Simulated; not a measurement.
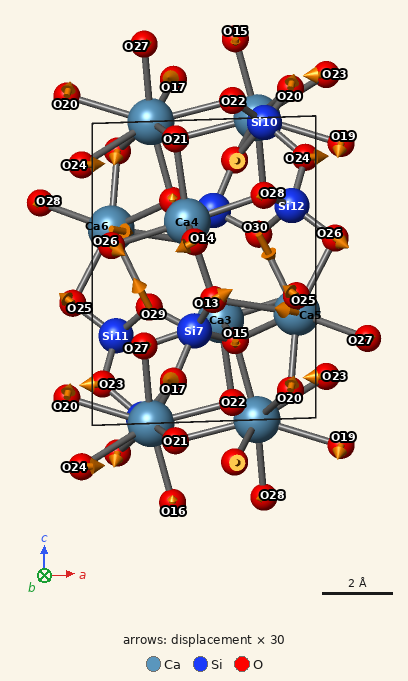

This is a relaxation of crystalline CaSiO₃ (set up in P-1). The starting structure is drawn; orange arrows show the displacements, magnified 30 times.

Style: ball-and-stick. Shown: the cell of the calculation, along the b axis.

Method: DFT, PBE, plane-wave PAW, default files, scalar-relativistic.

Input file:
```yaml
crystal:
  lattice:
    - [6.6501, 0.0, 0.0]
    - [1.5945071218, 6.5044105066, 0.0]
    - [1.0594035342, 3.0804726326, 8.7093234221]
  atoms:
    - { symbol: Ca, position: [0.7373, 0.75613, 0.00066] }
    - { symbol: Ca, position: [0.2627, 0.24387, 0.99934] }
    - { symbol: Ca, position: [0.57443, 0.92091, 0.33567] }
    - { symbol: Ca, position: [0.42557, 0.07909, 0.66433] }
    - { symbol: Ca, position: [0.91503, 0.27088, 0.35134] }
    - { symbol: Ca, position: [0.08497, 0.72912, 0.64866] }
    - { symbol: Si, position: [0.45734, 0.47694, 0.30162] }
    - { symbol: Si, position: [0.54266, 0.52306, 0.69838] }
    - { symbol: Si, position: [0.22948, 0.7258, 0.01583] }
    - { symbol: Si, position: [0.77052, 0.2742, 0.98417] }
    - { symbol: Si, position: [0.10701, 0.83735, 0.29427] }
    - { symbol: Si, position: [0.89299, 0.16265, 0.70573] }
    - { symbol: O, position: [0.5423, 0.2296, 0.4035] }
    - { symbol: O, position: [0.4577, 0.7704, 0.5965] }
    - { symbol: O, position: [0.6402, 0.6104, 0.2645] }
    - { symbol: O, position: [0.3598, 0.3896, 0.7355] }
    - { symbol: O, position: [0.3631, 0.4956, 0.1373] }
    - { symbol: O, position: [0.6369, 0.5044, 0.8627] }
    - { symbol: O, position: [0.113, 0.6572, 0.906] }
    - { symbol: O, position: [0.887, 0.3428, 0.094] }
    - { symbol: O, position: [0.3721, 0.9002, 0.9397] }
    - { symbol: O, position: [0.6279, 0.0998, 0.0603] }
    - { symbol: O, position: [0.0468, 0.8083, 0.1359] }
    - { symbol: O, position: [0.9532, 0.1917, 0.8641] }
    - { symbol: O, position: [0.9134, 0.8796, 0.4068] }
    - { symbol: O, position: [0.0866, 0.1204, 0.5932] }
    - { symbol: O, position: [0.232, 0.0282, 0.2571] }
    - { symbol: O, position: [0.768, 0.9718, 0.7429] }
    - { symbol: O, position: [0.2552, 0.5976, 0.3856] }
    - { symbol: O, position: [0.7448, 0.4024, 0.6144] }
kpoints:
  mp_grid: { grid: [3, 3, 3] }
scf:
  occupations: { method: fermi_dirac, width: 0.02 }
hamiltonian:
  xc: pbe
  pseudopotentials: { kind: paw }
output:
  forces: true
  stress: true
  populations: true
  efg:
    quadrupole_moments_barn: { Ca: -0.0408, O: -0.02558 }
    contact_densities: true
relax:
  f_tol: 0.02
  max_steps: 60
```

Run as
```bash
dft run input.yaml --threads 4 --pin off --max-ram 8192MiB --backend cpu --events-out ev --progress --plain --runs-dir out
```

Describe the change and its energy.

Answer. After 5 accepted moves (6 points after the start) the energy has fallen by 73.4 meV per cell of the calculation. Largest force component: 0.51 eV/Å at the start, 0.012 eV/Å at the end. The line search rejected the trial step at point 5 of the run, counted from 0. The largest moves, 0.037 Å, are those of O29 and O30. O29 goes along [−2 −3 3]. By element the largest moves are O 0.037 Å, Ca 0.032 Å, Si 0.007 Å. The lattice vectors keep their values. Some distances before and after: Ca5–O13 2.533 → 2.490 Å, Ca5–O25 2.490 → 2.458 Å, Ca1–O18 2.678 → 2.655 Å, Ca1–O23 2.679 → 2.660 Å. The space group stays P-1 (No. 2).

The run behind this (30 atoms in its input) took 56 s of wall time on 4 threads of Intel Xeon Platinum 8375C (Ice Lake). The host was shared, and the program was a development build.
